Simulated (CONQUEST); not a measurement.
**A series of single points on Ta2C**

System: Ta2C (P-3m1, 6 atoms in the cell).
Method: Kohn-Sham DFT of a periodic cell, PBEsol, PseudoDojo NC PBEsol, no spin polarisation (CONQUEST 1.3).

The 7 runs differ only in the geometry, by an even scaling of the cell at fixed fractional positions. The structure derives from an entry of the Crystallography Open Database.

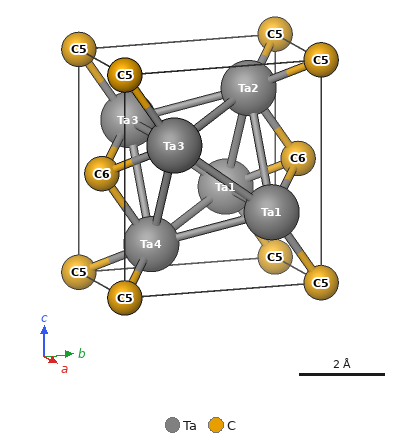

Figure 1. The structure of run 4 (ball-and-stick view of the cell of the calculation, seen slightly off an axis; atoms are numbered from 1 in the order of the input).

**Input of run 4**
```
IO.Title Ta2C
IO.Coordinates coords.dat
IO.FractionalAtomicCoords T
IO.Iprint 2
IO.Iprint_init 1
General.NumberOfSpecies 2
General.PseudopotentialType hamann
AtomMove.TypeOfRun static
AtomMove.FullStress T
Grid.PointsAlongX 32
Grid.PointsAlongY 48
Grid.PointsAlongZ 60
DM.SolutionMethod diagon
Diag.MPMesh T
Diag.GammaCentred T
Diag.MPMeshX 9
Diag.MPMeshY 6
Diag.MPMeshZ 5
Diag.kT 0.00183747
minE.SCTolerance 1e-6
SC.MaxIters 100
IO.AtomChargeOutput T
%block ChemicalSpeciesLabel
1 180.950 Ta
2 12.010 C
%endblock
```

Command:
```bash
OMP_NUM_THREADS=1 Conquest
```

Lattice vectors (Å) and fractional positions of run 4:
```
   3.105900    0.000000    0.000000
   0.000000    4.946400    0.000000
   0.000000    0.000000    5.379577
Ta  0.000000  0.747990  0.333333
Ta  0.500000  0.747990  0.833333
Ta  0.000000  0.252010  0.666667
Ta  0.500000  0.252010  0.166667
C   0.000000  0.000000  0.000000
C   0.500000  0.000000  0.500000
```

Run 6 has the same physical settings and fractional positions; its lattice vectors (Å) are:
```
   3.146772    0.000000    0.000000
   0.000000    5.011492    0.000000
   0.000000    0.000000    5.450369
```

**Results, with one run withheld**

| run | volume per atom (Å³) | free energy per atom, from the lowest run given (meV) | pressure (GPa) |
| --- | --- | --- | --- |
| 1 | 12.948 | 45.11 | 19.43 |
| 2 | 13.223 | 18.34 | 11.87 |
| 3 | 13.499 | 3.82 | 5.20 |
| 4 | 13.774 | 0.00 | −0.70 |
| 5 | 14.050 | 5.96 | −6.14 |
| 6 | 14.325 | ? | ? |
| 7 | 14.601 | 44.18 | −15.80 |

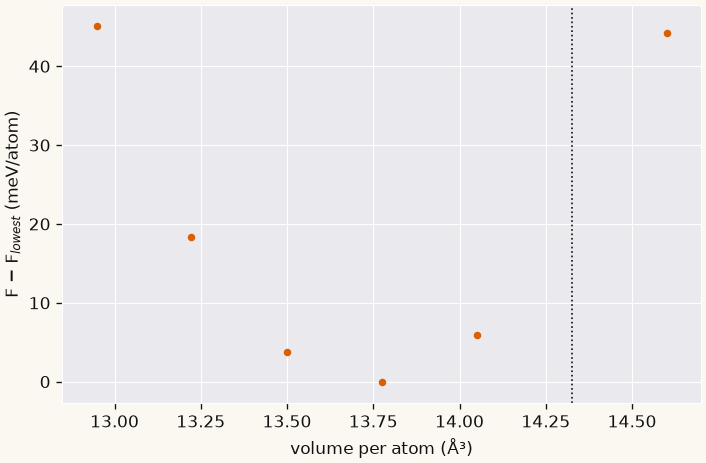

Figure 2. Free energy per atom of the runs given; the dotted line marks run 6.

What should run 6 give?

A cubic polynomial in V^(−2/3) (the Birch–Murnaghan form), fitted to the 6 runs given, misses them by at most 0.10 meV per atom. With x = V^(−2/3) − 0.17496 Å⁻², it reads F = 0.23049 + 1152.8 x + 9.1802e+05 x² − 3.0825e+05 x³ (meV per atom). At run 6 it gives 21.01 meV per atom, and the run itself gives 20.98. The slope of the fit gives a pressure −dF/dV of −11.16 GPa there, and the run prints −11.14 GPa. The fit has its minimum at 13.738 Å³ per atom, where V d²F/dV² gives 289 GPa. Cell shape and fractional positions are held, so this is the stiffness under even scaling; the relaxed bulk modulus wasn't computed.

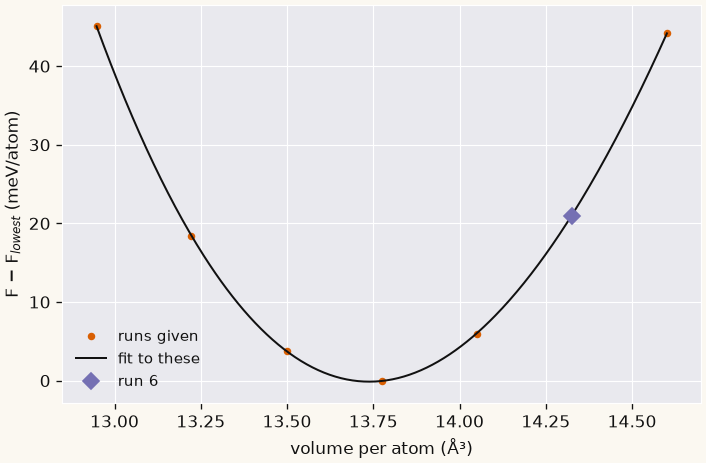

Figure 3. The fit and the withheld run.

**Some lines of the output (run 6)**
```
[...]
          DFT Total Energy                 :      -272.408539217377211 Ha
          Free Energy (E-TS)               :      -272.419374801980098 Ha
          DFT Total Energy                 :      -272.414645411172671 Ha
          Free Energy (E-TS)               :      -272.418264047292155 Ha
          DFT Total Energy                 :      -272.417813793853611 Ha
          Free Energy (E-TS)               :      -272.418253908938482 Ha
          DFT Total Energy                 :      -272.417818762631498 Ha
          Free Energy (E-TS)               :      -272.418252570535799 Ha
          DFT Total Energy                 :      -272.417820426907269 Ha
          Free Energy (E-TS)               :      -272.418252379125477 Ha
          DFT Total Energy                 :      -272.417820250775549 Ha
      | Free Energy as E-TS      =      -272.418252379125477 Ha
      |* DFT total energy        =      -272.417820250775549 Ha
    force: Average pressure:    -11.14057471 GPa
```

Notes: Spin–orbit coupling is left out, which matters for Ta. With a small basis of atomic orbitals these values can differ much from converged plane-wave results.

Run times: 7 timed runs behind this (PBEsol equation of state) needed 2.6 to 3.1 min of wall time each (median 2.9 min), on one thread of Intel Xeon Platinum 8488C (Sapphire Rapids). The hosts were shared with other jobs.
